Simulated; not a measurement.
**WTe$_{2}$: geometry relaxation**

System: WTe$_{2}$ (6 atoms in the cell).
Method: DFT PBE+D3(BJ), scalar-relativistic, plane waves, PAW, PAW set soft_1, no spin polarisation.

The structure derives from a Materials Project entry.

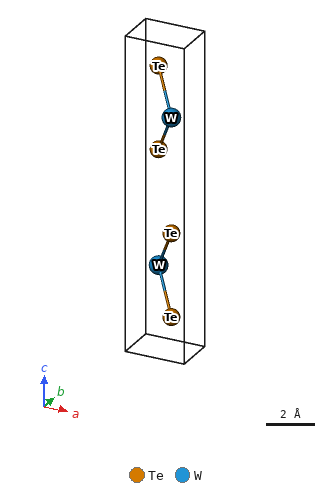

**Figure 1.** The structure as given in the input (ball-and-stick view of the cell of the calculation, seen slightly off an axis).

The input
```yaml
crystal:
  lattice:
    - [3.5002203087, 0.0, 0.0]
    - [-1.7501101544, 3.0312797062, 0.0]
    - [0.0, 0.0, 13.7457965998]
  atoms:
    - { symbol: Te, position: [0.3333333333, 0.6666666667, 0.8828044516] }
    - { symbol: Te, position: [0.6666666667, 0.3333333333, 0.1171955484] }
    - { symbol: Te, position: [0.6666666667, 0.3333333333, 0.3828044516] }
    - { symbol: Te, position: [0.3333333333, 0.6666666667, 0.6171955484] }
    - { symbol: W, position: [0.3333333333, 0.6666666667, 0.25] }
    - { symbol: W, position: [0.6666666667, 0.3333333333, 0.75] }
basis:
  ecutwfc: 420
kpoints:
  mp_grid: { grid: [9, 9, 2] }
hamiltonian:
  xc: pbe
  pseudopotentials: { kind: paw, paw: { folder: soft_1 } }
  dispersion: d3bj
scf:
  occupations: { method: gaussian, width: 0.02 }
output:
  forces: true
  stress: true
  eigenvalues: true
relax:
  adjacent_minimum: "off"
  f_tol: 0.005
  max_steps: 80
  cell: { stress_tol: 0.05 }
```

Run as:
```bash
dft run input.yaml --threads 4 --pin off --max-ram 8192MiB --backend cpu --events-out ev --progress --plain --runs-dir out
```

What the program printed
```
Engine: dft, aarch64-unknown-linux-gnu
Pseudopotentials: kind: paw
Pseudopotential: Te, paw, valence charge 16, recommended cutoff 420 eV (normal), [file]
Pseudopotential: W, paw, valence charge 14, recommended cutoff 420 eV (normal), [file]
Functional definition: PBE
  parameter kappa = 0.804
  parameter beta = 0.06672455060314922
  exchange = pbe_x(kappa = kappa, mu = beta*pi^2/3)
  correlation = pbe_c(beta = beta)
Crystal: 6 atoms, lattice volume = 145.845 Å³
Basis set: ecut = 420 eV, 2835 PW (Γ), exchange–correlation on 48×48×192 points (8 copies of the dense FFT grid, shifted against one another)
Bands: 56, of which v1, the nominal top of the filled ones, is band 46 counted from 1 (45 counted from 0)
Symmetry: 24 space group operations
Space group: P63/mmc (ITA 194), of the structure as read, at distance tolerance 5.3e-5 Å
k-points: 24 of 162
Non-local potential: Te, projectors of the file, l = 0: 2, l = 1: 2, l = 2: 2, l = 3: 1
Non-local potential: W, projectors of the file, l = 0: 3, l = 1: 2, l = 2: 2, l = 3: 1
PAW form: soft (Blöchl's): semilocal exchange-correlation on the pseudo side does not see the compensation charge
PAW one-centre angular grid: Te, 590 points (default); XC on 64 Gauss nodes
PAW one-centre angular grid: W, 590 points (default); XC on 64 Gauss nodes
Initial density: superposition of atomic densities (chi_scale 0.1, normalization cell, long waves kept (reshape's long-wave potential 0.05 eV rms))
Initial wavefunctions: pseudopotential atomic-orbital guess
Functional: x = pbe(κ = 0.804, μ = 0.2195149727645171), c = pbe(β = 0.06672455060314922)
SCF iter   1: F=—  HF=-48696.098419 eV  |F-HF|=—  |Δ(HF+E_count)|=         —  Δρ=3.50e-2  dr2=2.13e0  ethr=3.10e-3  ⟨swp⟩=7.4  Hψ=5316  notcnv=0  defer=1
preconditioner: auto → Resta (q_TF=auto, 2.527 Å⁻¹)  ε∞=6.3  [insulator: Δε(μ)=0.766 eV  Ē_g=8.009 eV  σ=0.020 eV  W_gap=1.00  n_scr=52 (ndim 8)  ℏωp=18.4 eV  f_vac=0.003  D(μ)=0.00/eV (n_scr^D=0)  ε∞_Penn≈6.3]
SCF iter   2: F=—  HF=-48695.747123 eV  |F-HF|=—  |Δ(HF+E_count)|=   3.51e-1  Δρ=2.04e-2  dr2=7.01e-1  ethr=2.32e-3  ⟨swp⟩=2.0  Hψ=1731  notcnv=0  defer=64
SCF iter   3: F=—  HF=-48695.582672 eV  |F-HF|=—  |Δ(HF+E_count)|=   1.64e-1  Δρ=2.50e-3  dr2=9.21e-3  ethr=7.61e-4  ⟨swp⟩=2.7  Hψ=2591  notcnv=0  defer=69
SCF iter   4: F=—  HF=-48695.583235 eV  |F-HF|=—  |Δ(HF+E_count)|=   5.64e-4  Δρ=7.59e-4  dr2=1.28e-3  ethr=1.00e-5  ⟨swp⟩=2.0  Hψ=2574  notcnv=0  defer=69
SCF iter   5: F=—  HF=-48695.583227 eV  |F-HF|=—  |Δ(HF+E_count)|=   8.65e-6  Δρ=2.13e-4  dr2=9.64e-5  ethr=1.39e-6  ⟨swp⟩=2.0  Hψ=2330  notcnv=0  defer=69
SCF iter   6: F=—  HF=-48695.583274 eV  |F-HF|=—  |Δ(HF+E_count)|=   4.78e-5  Δρ=6.39e-5  dr2=7.92e-6  ethr=1.05e-7  ⟨swp⟩=3.0  Hψ=2250  notcnv=0  defer=69
SCF iter   7: F=—  HF=-48695.583280 eV  |F-HF|=—  |Δ(HF+E_count)|=   5.78e-6  Δρ=2.09e-5  dr2=7.92e-7  ethr=8.61e-9  ⟨swp⟩=2.0  Hψ=2187  notcnv=0  defer=69
SCF iter   8: F=-48695.583281 eV  HF=-48695.583281 eV  |F-HF|=6.79e-8  |Δ(HF+E_count)|=   8.69e-7  Δρ=5.68e-6  dr2=4.81e-8  ethr=1.09e-10  ⟨swp⟩=12.0  Hψ=6143  notcnv=0
SCF 1 converged in 8 iterations: F = -48695.583281 eV  dr2 = 4.81e-8
  greatest PAW one-centre occupation: 0.999 electrons in one spin orbital (limit 2), on the W atom at site 5 (counted from 0), in its partial waves of l = 0
relax step   1: F+E_penalty+E_count = -48695.58328102 eV  Δ(F+E_penalty+E_count) = +0.000e0 eV  max|allowed force component| = 1.100e-3 eV/Å  Δτ_max = 0.0000 Å  P = -0.009 GPa  Ω = 145.845 Å³  (8 SCF iters, dr2 threshold 1.00e-7 eV, accepted)
Initial density: handed on by an earlier stage of this run
Initial wavefunctions: pseudopotential atomic-orbital guess (no wavefunctions were taken with the density)
iter 1 solved again at ethr=7.12e-7 eV; its pass at ethr=3.10e-3 eV (dr2=6.55e-4 eV) is discarded
SCF iter   1: F=—  HF=-48695.583286 eV  |F-HF|=—  |Δ(HF+E_count)|=         —  Δρ=5.91e-6  dr2=5.09e-8  ethr=7.12e-7  ⟨swp⟩=3.1  Hψ=8866  notcnv=0
eigensolver tolerance schedule: the retry pair's looser diagonalisation over-reported the residual by 12864.75 of it (diagonalisation noise at an unbounded share of the residual, at the tolerance the schedule requests for it); recorded, not acted on — ethr = c·dr2/N_el stays at c = 1.0e-1
preconditioner: auto → Resta (q_TF=auto, 2.527 Å⁻¹)  ε∞=6.6  [insulator: Δε(μ)=0.796 eV  Ē_g=7.802 eV  σ=0.020 eV  W_gap=1.00  n_scr=52 (ndim 8)  ℏωp=18.4 eV  f_vac=0.010  D(μ)=0.00/eV (n_scr^D=0)  ε∞_Penn≈6.6]
SCF iter   2: F=—  HF=-48695.583281 eV  |F-HF|=—  |Δ(HF+E_count)|=   4.56e-6  Δρ=3.79e-6  dr2=2.28e-8  ethr=5.54e-11  ⟨swp⟩=3.2  Hψ=2949  notcnv=0
SCF iter   3: F=—  HF=-48695.583281 eV  |F-HF|=—  |Δ(HF+E_count)|=   3.89e-8  Δρ=9.98e-7  dr2=1.75e-9  ethr=2.48e-11  ⟨swp⟩=2.0  Hψ=1764  notcnv=0
SCF iter   4: F=—  HF=-48695.583281 eV  |F-HF|=—  |Δ(HF+E_count)|=   2.49e-9  Δρ=3.43e-7  dr2=1.84e-10  ethr=1.91e-12  ⟨swp⟩=2.0  Hψ=1761  notcnv=0
iter 5 did not close the SCF: its close was put off for the readings that it lacked (scf_convergence_deferred on its scf_iter line)
SCF iter   5: F=-48695.583281 eV  HF=-48695.583281 eV  |F-HF|=2.18e-11  |Δ(HF+E_count)|=  1.24e-10  Δρ=8.16e-8  dr2=1.73e-11  ethr=1.00e-12  ⟨swp⟩=2.0  Hψ=1585  notcnv=0
SCF iter   6: F=-48695.583281 eV  HF=-48695.583281 eV  |F-HF|=0.00e0  |Δ(HF+E_count)|=    0.00e0  Δρ=3.01e-8  dr2=1.85e-12  ethr=1.00e-12  ⟨swp⟩=3.1  Hψ=4318  notcnv=0
SCF 2 converged in 6 iterations: F = -48695.583281 eV  dr2 = 1.85e-12
relax step   2: F+E_penalty+E_count = -48695.58328104 eV  Δ(F+E_penalty+E_count) = -1.295e-8 eV  max|allowed force component| = 1.099e-3 eV/Å  Δτ_max = 0.0000 Å  P = -0.009 GPa  Ω = 145.845 Å³  stress off target by 1.48e-2 GPa  SCF on the basis re-selected at this cell (its energy is not comparable with the rows above)  (6 SCF iters)
```

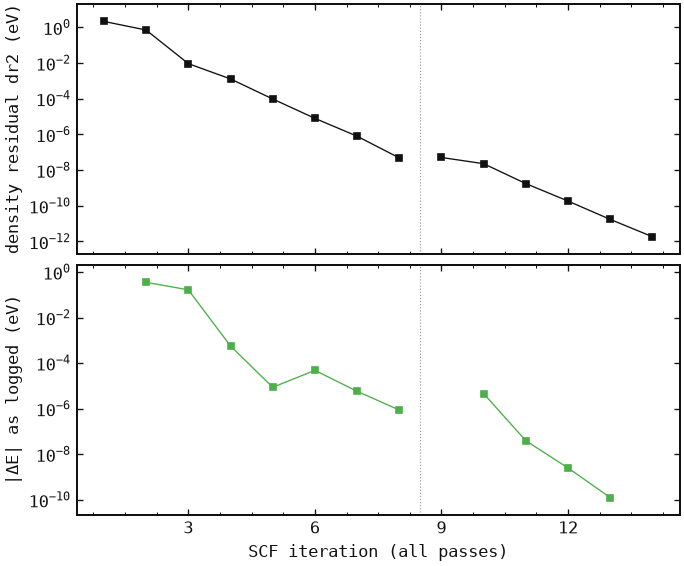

**Figure 2.** Convergence of the self-consistent field: density residual dr2 and size of the energy change against the SCF iteration. The dotted lines part the SCF passes of the relaxation: geometry steps, rejected trials and re-solves on a re-selected basis. The passes take 8 and 6 iterations.

```
basis re-selected at this cell: Δ(F+E_penalty+E_count) = -1.295e-8 eV, ΔP = +0.000 GPa vs the last step (what re-selecting the basis moved, of the pressure what is left beyond the Pulay correction that the steps carried, after the strain that the cell walked since its last selection, with what the two solves' SCF thresholds leave and, on support functions, any second-order correction that the steps lacked; it is no measure of the basis error at this ecutwfc). This SCF's stress stands 1.48e-2 GPa from its target on what of the cell is left free (relax.cell.stress_tol is 5.00e-2 GPa) and its largest allowed force component is 1.10e-3 eV/Å (relax.f_tol is 5.00e-3 eV/Å): within both
SCF converged after 6 iterations
Free energy (F): -48695.583281 eV
Harris-Foulkes:  -48695.583281 eV  (|F-HF|=0.00e0)
Internal energy: -48695.583281 eV  (E = F + TS)
E sigma→0 (E₀):  -48695.583281 eV
Fermi energy:    13.835125 eV
--- Per-component energies (eV) ---
  E_band       = -1163.565572
  E_kinetic    = 1538.060729
  E_local      = -7909.202692  (includes V_loc(G=0)·N_el)
  E_nonlocal   = 216.463310
  E_hartree    = 3888.557515
  E_xc         = -1025.986246
  E_vxc        = -871.884374  (∫ρ·V_xc dr)
  E_paw        = -35844.134033  (= ΣΔE_a)
  E_vpaw       = -1914.118160  (= ΣTr[D̂ρ^β])
  E_aug_tail   = 0.000648  (compensation charges beyond the density's cutoff)
  E_ewald      = -9556.054396
  E_disp       = -3.288116  (pairwise vdW)
  E_smearing   = -0.000000  (= −TS)
  E_closure    = 0.000000  (closes the sum)
  Σ components = -48695.583281   (vs F -48695.583281, Δ=0.00e0)
--- Forces (eV/Å), atoms counted from 1 ---
  atom   1  Te     0.00000000    -0.00000000     0.00109947
  atom   2  Te    -0.00000000     0.00000000    -0.00109947
  atom   3  Te    -0.00000000     0.00000000     0.00109947
  atom   4  Te     0.00000000    -0.00000000    -0.00109947
  atom   5  W      0.00000000    -0.00000000     0.00000000
  atom   6  W     -0.00000000     0.00000000    -0.00000000
  max |Σ_I F_I| component: 1.62e-17 eV/Å
--- Stress (GPa, compression-positive) ---
       -0.006325      -0.000000      -0.000000
       -0.000000      -0.006325       0.000000
       -0.000000       0.000000      -0.014798
  P = ⅓ Tr σ = -0.0091 GPa (-0.091 kbar)
--- Band table (eV; the first three rows and the last of 24) ---
  k-point 0: bands = ["-60.5665", "-60.5665", "-24.8158", "-24.8158", "-24.7704", "-24.7704", "-24.7704", "-24.7704", "-23.3789", "-23.3789", "-23.3784", "-23.3784", "-23.3668", "-23.3668", "-23.3666", "-23.3666", "-23.3241", "-23.3241", "-23.3216", "-23.3216", "-23.3177", "-23.3157", "-23.3094", "-23.3094", "-23.3094", "-23.3075", "-23.3075", "-23.3075", "-0.1345", "0.2453", "0.8682", "1.5181", "6.7282", "8.2599", "9.8508", "11.5099", "11.5099", "11.5333", "11.5333", "12.2254", "12.4180", "12.4180", "12.4761", "12.4761", "13.0128", "13.4063", "16.3685", "16.3685", "16.5278", "16.5278", "16.5337", "16.5337", "16.8850", "16.8850", "18.5153", "19.2377"]
  k-point 1: bands = ["-60.5665", "-60.5665", "-24.8158", "-24.8158", "-24.7704", "-24.7704", "-24.7704", "-24.7704", "-23.3786", "-23.3786", "-23.3786", "-23.3786", "-23.3667", "-23.3667", "-23.3667", "-23.3667", "-23.3229", "-23.3229", "-23.3229", "-23.3229", "-23.3168", "-23.3168", "-23.3084", "-23.3084", "-23.3084", "-23.3084", "-23.3083", "-23.3083", "0.0091", "0.0091", "1.2319", "1.2319", "7.3219", "7.3219", "11.0859", "11.0859", "11.5213", "11.5213", "11.5213", "11.5213", "12.4472", "12.4472", "12.4472", "12.4472", "13.3121", "13.3121", "16.3982", "16.3982", "16.3982", "16.3982", "16.7581", "16.7581", "16.7581", "16.7581", "18.9707", "18.9707"]
  k-point 2: bands = ["-60.5661", "-60.5661", "-24.8182", "-24.8182", "-24.7823", "-24.7823", "-24.7741", "-24.7741", "-23.3763", "-23.3762", "-23.3759", "-23.3758", "-23.3681", "-23.3680", "-23.3652", "-23.3650", "-23.3244", "-23.3218", "-23.3217", "-23.3195", "-23.3167", "-23.3163", "-23.3089", "-23.3087", "-23.3083", "-23.3079", "-23.3062", "-23.3061", "0.0531", "0.4321", "1.0030", "1.6323", "6.9466", "8.4701", "9.7900", "11.0178", "11.0740", "11.6539", "11.6945", "11.7643", "12.1489", "12.2254", "12.2845", "12.3162", "13.1743", "13.1825", "15.8715", "15.9557", "15.9883", "15.9909", "16.1443", "16.4860", "16.5712", "16.7926", "19.1946", "19.9392"]
  k-point 23: bands = ["-60.5622", "-60.5622", "-24.8519", "-24.8519", "-24.8387", "-24.8387", "-24.8380", "-24.8380", "-23.3667", "-23.3667", "-23.3654", "-23.3654", "-23.3630", "-23.3630", "-23.3523", "-23.3523", "-23.3295", "-23.3295", "-23.3293", "-23.3293", "-23.2970", "-23.2970", "-23.2968", "-23.2968", "-23.2949", "-23.2949", "-23.2879", "-23.2879", "2.6918", "2.6918", "2.8804", "2.8804", "8.1040", "8.1040", "8.3446", "8.3446", "9.1044", "9.1044", "9.3970", "9.3970", "10.4959", "10.4959", "11.1801", "11.1801", "13.2036", "13.2036", "14.5070", "14.5070", "15.1710", "15.1710", "16.1529", "16.1529", "17.0129", "17.0129", "18.4279", "18.4279"]
--- Relaxed structure (1 steps of the walk, 1 accepted, 1 SCFs on fresh bases) ---
  F+E_penalty+E_count = -48695.58328104 eV   max|allowed force component| = 1.099e-3 eV/Å   (the final SCF, on the basis selected at the relaxed cell)
  cell:  # Å, volume = 145.8449 Å³
    - [3.5002203087136197, 2.886738366221994e-11, 0.0]
    - [-1.7501101543818098, 3.031279706173771, 0.0]
    - [0.0, 0.0, 13.7457965998]
  atoms:
    - { symbol: Te, position: [0.3333333333333333, 0.6666666666666666, 0.8828044516000001] }
    - { symbol: Te, position: [0.6666666666666666, 0.3333333333333333, 0.11719554840000002] }
    - { symbol: Te, position: [0.6666666666666666, 0.3333333333333333, 0.38280445160000004] }
    - { symbol: Te, position: [0.3333333333333333, 0.6666666666666666, 0.6171955484000001] }
    - { symbol: W, position: [0.3333333333333333, 0.6666666666666666, 0.25000000000000006] }
    - { symbol: W, position: [0.6666666666666666, 0.3333333333333333, 0.7500000000000001] }
```

Trajectory as extended XYZ (Å, eV, eV/Å), 2 frames, from step=1 to step=2
```
6
Lattice="3.5002 0.0000 0.0000 -1.7501 3.0313 0.0000 0.0000 0.0000 13.7458" Properties=species:S:1:pos:R:3:forces:R:3 step=1 energy=-48695.58328 pressure_GPa=-0.01
Te    0.0000    2.0209   12.1349    0.0000   0.0000   0.0011
Te    1.7501    1.0104    1.6109    0.0000   0.0000  -0.0011
Te    1.7501    1.0104    5.2620    0.0000   0.0000   0.0011
Te    0.0000    2.0209    8.4838    0.0000   0.0000  -0.0011
W     0.0000    2.0209    3.4364    0.0000   0.0000   0.0000
W     1.7501    1.0104   10.3093    0.0000   0.0000   0.0000
6
Lattice="3.5002 0.0000 0.0000 -1.7501 3.0313 0.0000 0.0000 0.0000 13.7458" Properties=species:S:1:pos:R:3:forces:R:3 step=2 energy=-48695.58328 pressure_GPa=-0.01
Te    0.0000    2.0209   12.1349    0.0000   0.0000   0.0011
Te    1.7501    1.0104    1.6109    0.0000   0.0000  -0.0011
Te    1.7501    1.0104    5.2620    0.0000   0.0000   0.0011
Te    0.0000    2.0209    8.4838    0.0000   0.0000  -0.0011
W     0.0000    2.0209    3.4364    0.0000   0.0000   0.0000
W     1.7501    1.0104   10.3093    0.0000   0.0000   0.0000
```

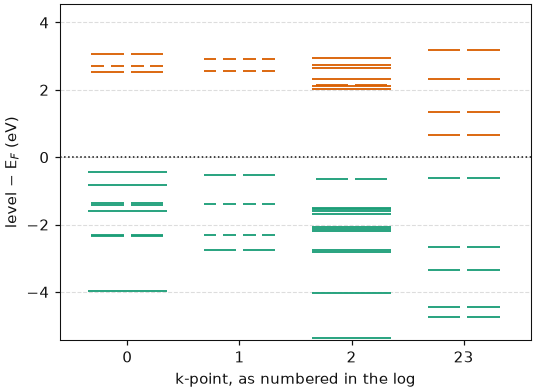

**Figure 3.** Kohn–Sham levels near the Fermi level (dotted) at the few k-points that the log prints; levels within 0.02 eV of each other stand side by side. Among these points the highest filled and lowest empty levels are 1.10 eV apart; the gap on the full mesh, 0.80 eV, has an edge at a point that isn't printed.

Key numbers

```tsv
quantity	value
outcome	converged
space group (tolerance 0.01 Å)	P6₃/mmc (194)
electrons treated	92
free energy	−48695.5833 eV
Fermi energy	13.835 eV
gap on the k-point mesh	0.80 eV
pressure	−0.01 GPa
final volume	145.84 Å³
largest force (length of the vector) at the end	0.001 eV/Å
final cell	a = 3.500 Å, b = 3.500 Å, c = 13.746 Å, α = 90.00°, β = 90.00°, γ = 120.00°
hardware	4 threads of Arm Neoverse N1, 98 GiB of memory available, shared host
wall time	13 s (CPU time 48 s)
peak memory	0.56 GiB
```

Spin–orbit coupling is left out, which matters for W.
